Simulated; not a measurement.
EuGe$_{3}$Pt: band-structure calculation (part 2 of 2)

The same run, continued: EuGe$_{3}$Pt (I4mm, 10 atoms in the cell); DFT PBE+U, scalar-relativistic, plane waves, PAW, Ueff = 6 eV on Eu f, spin-polarised; cutoff 420 eV, 10×10×4 k-mesh, Gaussian smearing of 0.05 eV, collinear spins. The structure derives from an entry of the Crystallography Open Database.

Geometry of the input (Å; fractional positions):
```
4.5260  0.0000  0.0000
0.0000  4.5260  0.0000
0.0000  0.0000  10.1970
Eu 0.0000  0.0000  0.0001
Ge 0.0000  0.0000  0.4044
Ge 0.0000  0.5000  0.2570
Ge 0.5000  0.0000  0.2570
Pt 0.0000  0.0000  0.6473
Eu 0.5000  0.5000  0.5001
Ge 0.5000  0.5000  0.9044
Ge 0.5000  1.0000  0.7570
Ge 1.0000  0.5000  0.7570
Pt 0.5000  0.5000  1.1473
```

**Output, continued**
```
  k-point 1 ↑: bands = ["-85.7864", "-85.7828", "-40.0223", "-40.0223", "-40.0169", "-40.0169", "-40.0140", "-40.0106", "-27.4766", "-24.3382", "-11.6534", "-11.6519", "-11.6499", "-11.6489", "-11.6236", "-11.6220", "-11.6176", "-11.6176", "-11.6154", "-11.6154", "-11.5619", "-11.5610", "-11.5545", "-11.5526", "-11.5414", "-11.5414", "-11.5414", "-11.5414", "-11.5334", "-11.5320", "-11.4662", "-11.4650", "-11.4516", "-11.4497", "-11.4303", "-11.4293", "-11.4184", "-11.4184", "-11.4172", "-11.4172", "-6.4245", "-6.3252", "-6.3252", "-4.1283", "-3.9841", "-3.9841", "1.1643", "1.5892", "4.6734", "5.5200", "5.5854", "5.6166", "8.0502", "8.0502", "8.2956", "8.2956", "8.4116", "8.8475", "9.5134", "9.5585", "9.9569", "10.2734", "10.2734", "10.2795", "10.3038", "10.8968", "10.8968", "10.9674", "10.9674", "11.0165", "11.0251", "11.1264", "11.1865", "11.1865", "12.1281", "13.6922", "13.6922", "13.8779", "14.1284", "14.2893", "14.6609", "14.6609", "14.7734", "15.8180", "15.8180", "15.8582", "16.4161", "16.7318", "16.7318", "16.7378", "16.8809", "17.2143", "18.1970", "18.4235", "18.6661", "18.6661", "18.8010", "19.1977", "19.1977", "19.7867", "20.0428", "21.0905", "21.3855", "21.4048", "21.4048", "21.4212", "21.6975", "21.7335", "21.7335", "21.9524", "22.0439", "22.3288", "22.3288", "22.7940", "22.9018", "22.9018", "24.9360", "24.9917", "25.1967", "25.6319", "25.7875", "25.7875", "26.0606", "26.0606", "27.1255"]
  k-point 2 ↑: bands = ["-85.7864", "-85.7828", "-40.0223", "-40.0223", "-40.0169", "-40.0169", "-40.0140", "-40.0106", "-27.4766", "-24.3382", "-11.6533", "-11.6519", "-11.6499", "-11.6489", "-11.6235", "-11.6220", "-11.6176", "-11.6176", "-11.6154", "-11.6154", "-11.5619", "-11.5610", "-11.5540", "-11.5531", "-11.5414", "-11.5414", "-11.5414", "-11.5414", "-11.5333", "-11.5321", "-11.4662", "-11.4650", "-11.4516", "-11.4497", "-11.4302", "-11.4294", "-11.4184", "-11.4184", "-11.4172", "-11.4172", "-6.4245", "-6.3252", "-6.3252", "-4.1287", "-3.9841", "-3.9841", "1.3482", "1.3734", "5.1120", "5.1195", "5.5594", "5.5749", "8.1571", "8.1571", "8.1713", "8.1713", "8.5833", "8.6055", "9.5136", "9.5583", "10.0627", "10.2047", "10.4592", "10.4592", "10.6857", "10.6857", "10.7358", "10.9548", "10.9548", "11.0165", "11.1154", "11.1885", "11.1885", "11.3302", "11.5100", "13.8656", "13.9079", "14.1530", "14.1530", "14.2070", "14.2948", "14.2948", "14.5492", "15.9226", "15.9226", "16.2402", "16.2565", "16.2565", "16.4184", "16.6067", "17.2117", "17.5593", "17.9684", "18.8043", "18.9655", "19.1467", "19.1467", "19.5266", "19.5266", "19.5570", "19.8883", "21.0658", "21.1138", "21.1870", "21.1870", "21.3836", "21.6824", "21.6913", "21.6913", "21.7323", "22.0498", "22.0545", "22.0545", "22.1987", "22.4105", "22.4105", "25.1411", "25.4964", "25.7343", "25.7588", "26.8749", "26.8749", "27.0306", "27.0306", "27.6582"]
  k-point 62 ↓: bands = ["-85.7863", "-85.7829", "-40.0229", "-40.0229", "-40.0173", "-40.0173", "-40.0137", "-40.0103", "-27.4735", "-24.3338", "-11.6476", "-11.6476", "-11.6461", "-11.6461", "-11.6234", "-11.6211", "-11.6111", "-11.6089", "-11.6072", "-11.6072", "-11.6062", "-11.6062", "-11.5663", "-11.5660", "-11.5393", "-11.5393", "-11.5286", "-11.5286", "-11.5276", "-11.5276", "-11.4656", "-11.4646", "-11.4347", "-11.4338", "-11.4321", "-11.4301", "-11.4224", "-11.4224", "-11.4212", "-11.4212", "-6.3943", "-6.3895", "-6.3895", "-4.0807", "-4.0807", "-4.0718", "3.8394", "3.8472", "4.1573", "4.1573", "4.1814", "4.1814", "6.9229", "6.9418", "8.3691", "8.3941", "9.0731", "9.0793", "9.5018", "9.5018", "9.5678", "9.5793", "9.5804", "9.5804", "10.6905", "10.6905", "10.7225", "10.7225", "10.7573", "10.8196", "10.9348", "10.9348", "10.9651", "11.0525", "11.0525", "11.1548", "11.1722", "14.2872", "14.5378", "16.2508", "16.2508", "16.4543", "16.4543", "16.9589", "16.9656", "17.3550", "17.5628", "18.0043", "18.0715", "18.4087", "18.4182", "19.0356", "19.0356", "19.5696", "19.7589", "19.7589", "19.8194", "19.8752", "20.1447", "20.2310", "20.4222", "20.6510", "20.6510", "20.8200", "20.8200", "21.5605", "21.5976", "21.7206", "21.7430", "21.7430", "21.8128", "21.8128", "22.7789", "22.9185", "23.1083", "23.1083", "23.2003", "23.2003", "25.5380", "25.5752", "25.5788", "25.7472", "25.9151", "25.9151", "26.0912"]
Occupation matrices written to [file]
--- Löwdin populations: 10 sites ---
  site symbol       q [e]    m [muB]
     0     Eu     16.9473     7.1081
     1     Ge     14.1056     0.0024
     2     Ge     14.0803     0.0094
     3     Ge     14.0803     0.0094
     4     Pt     17.5918     0.0091
     5     Eu     16.9473    -7.1081
     6     Ge     14.1056    -0.0024
     7     Ge     14.0803    -0.0094
     8     Ge     14.0803    -0.0094
     9     Pt     17.5918    -0.0091
  spilling = 0.002528 (of n_electrons = 154.000000)
--- Occupation matrices: 2 shells (run DFT+U table (all-electron-ortho-atomic); ε = 1.08e-5) ---
  Eu0 f_4F: site group C4v (4mm)
  Eu0 f_4F up     Tr n = 6.9644  λ = 0.992 0.993 0.993 0.995 0.996 0.997 0.997  [xyz 1.00 B2(1.00) | 2× xz2 0.28 E(1.00) | z(x2-y2) 1.00 B1(1.00) | z3 1.00 A1(1.00) | 2× x(x2-3y2) 0.28 E(1.00)]
  Eu0 f_4F dn     Tr n = 0.0125  λ = 0.001 0.001 0.002 0.002 0.002 0.002 0.002  [2× xz2 0.34 E(1.00) | 2× x(x2-3y2) 0.34 E(1.00) | xyz 1.00 B2(1.00) | z3 1.00 A1(1.00) | z(x2-y2) 1.00 B1(1.00)]
  Eu5 f_4F: site group C4v (4mm)
  Eu5 f_4F up     Tr n = 0.0125  λ = 0.001 0.001 0.002 0.002 0.002 0.002 0.002  [2× xz2 0.34 E(1.00) | 2× x(x2-3y2) 0.34 E(1.00) | xyz 1.00 B2(1.00) | z3 1.00 A1(1.00) | z(x2-y2) 1.00 B1(1.00)]
  Eu5 f_4F dn     Tr n = 6.9644  λ = 0.992 0.993 0.993 0.995 0.996 0.997 0.997  [xyz 1.00 B2(1.00) | 2× xz2 0.28 E(1.00) | z(x2-y2) 1.00 B1(1.00) | z3 1.00 A1(1.00) | 2× x(x2-3y2) 0.28 E(1.00)]
  Tr n, λ and their labels are of the run-group-symmetrised matrices; stabiliser: 16 of 32 elements of G0×{1,Θ} (closed), max defect 4.6e-10 at τ = 2.3e-6
```

**File populations.tsv**
```
# site	symbol	l	j	q_up	q_dn
# orbitals = lowdin
# n_electrons = 154.000000
# spilling = 0.002528
# projection_atom_Eu: [Kr 4d10] 4f7 5s2 5p6 5d0 6s2
# projection_atom_Ge: [Ar] 3d10 4s2 4p2
# projection_atom_Pt: [Kr 4d10 4f14] 5s2 5p6 5d9 6s1
0	Eu	0_5S	-	0.979902	0.983225
0	Eu	0_6S	-	0.193324	0.172936
0	Eu	1_5P	-	2.990542	2.983709
0	Eu	2_5D	-	0.895260	0.763714
0	Eu	3_4F	-	6.968642	0.016032
1	Ge	0_4S	-	0.710936	0.706332
1	Ge	1_4P	-	1.344449	1.346592
1	Ge	2_3D	-	4.998644	4.998680
2	Ge	0_4S	-	0.745364	0.747141
2	Ge	1_4P	-	1.300607	1.289387
2	Ge	2_3D	-	4.998917	4.998924
3	Ge	0_4S	-	0.745364	0.747141
3	Ge	1_4P	-	1.300607	1.289387
3	Ge	2_3D	-	4.998917	4.998924
4	Pt	0_5S	-	0.977606	0.977741
4	Pt	0_6S	-	0.352610	0.349037
4	Pt	1_5P	-	2.993351	2.993690
4	Pt	2_5D	-	4.476867	4.470861
5	Eu	0_5S	-	0.983225	0.979902
5	Eu	0_6S	-	0.172936	0.193324
5	Eu	1_5P	-	2.983709	2.990542
5	Eu	2_5D	-	0.763714	0.895260
5	Eu	3_4F	-	0.016032	6.968642
6	Ge	0_4S	-	0.706332	0.710936
6	Ge	1_4P	-	1.346592	1.344449
6	Ge	2_3D	-	4.998680	4.998644
7	Ge	0_4S	-	0.747141	0.745364
7	Ge	1_4P	-	1.289387	1.300607
7	Ge	2_3D	-	4.998924	4.998917
8	Ge	0_4S	-	0.747141	0.745364
8	Ge	1_4P	-	1.289387	1.300607
8	Ge	2_3D	-	4.998924	4.998917
9	Pt	0_5S	-	0.977741	0.977606
9	Pt	0_6S	-	0.349037	0.352610
9	Pt	1_5P	-	2.993690	2.993351
9	Pt	2_5D	-	4.470861	4.476867
```

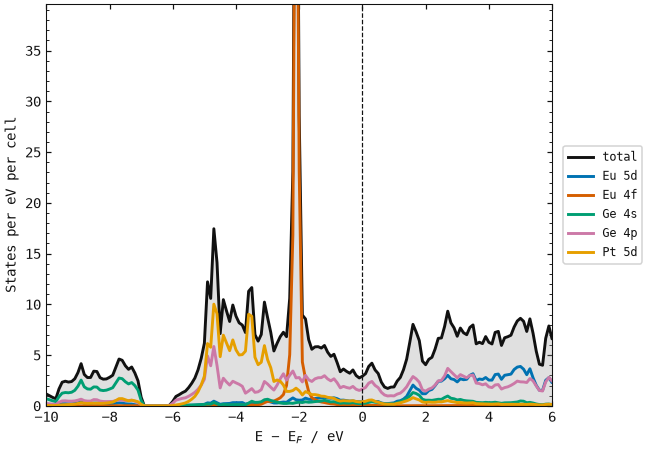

**Figure 1.** Density of states (projected on Löwdin-orthogonalised atomic shells), with energies from the Fermi level. There are states at the Fermi level: a metal at this level of theory.

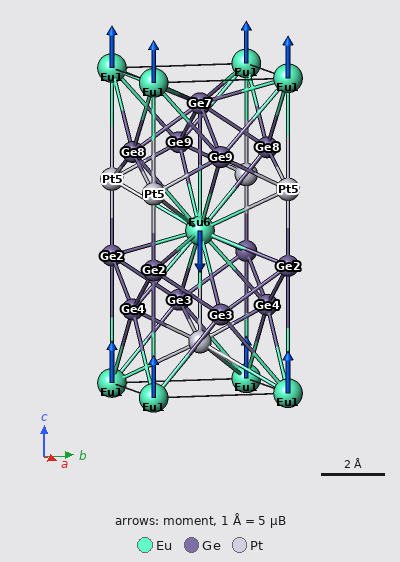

**Figure 2.** Magnetic moments of the sites as blue arrows (ball-and-stick view of the cell of the calculation, seen slightly off an axis; atoms are numbered from 1 in the order of the input); small moments hardly show. The run is collinear, so the axis drawn is arbitrary. Site moments: Eu6 (−6.94 μB); Eu1 (6.94 μB). They are counted near the atoms and needn't add up to the moment of the cell.

**Results in brief**

| quantity | value |
| --- | --- |
| outcome | converged |
| space group (tolerance 0.01 Å) | I4mm (107) |
| electrons treated | 154 |
| free energy | −68354.8858 eV |
| Fermi energy | 13.003 eV |
| gap on the k-point mesh | none (metallic) |
| net moment of the cell | 0.00 μB |
| integrated absolute moment | 14.36 μB |
| pressure | 0.01 GPa |
| largest force (length of the vector) | 0.002 eV/Å |
| wall time | 2.9 min (CPU time 22 min) |
| peak memory | 6.5 GiB |

**Notes**

DFT+U on an f shell has many self-consistent states, and spin–orbit coupling is left out here.

Hardware used: 8 threads of Intel Xeon Platinum 8259CL (Skylake/Cascade Lake). The host was shared with other jobs. The program was a development build.
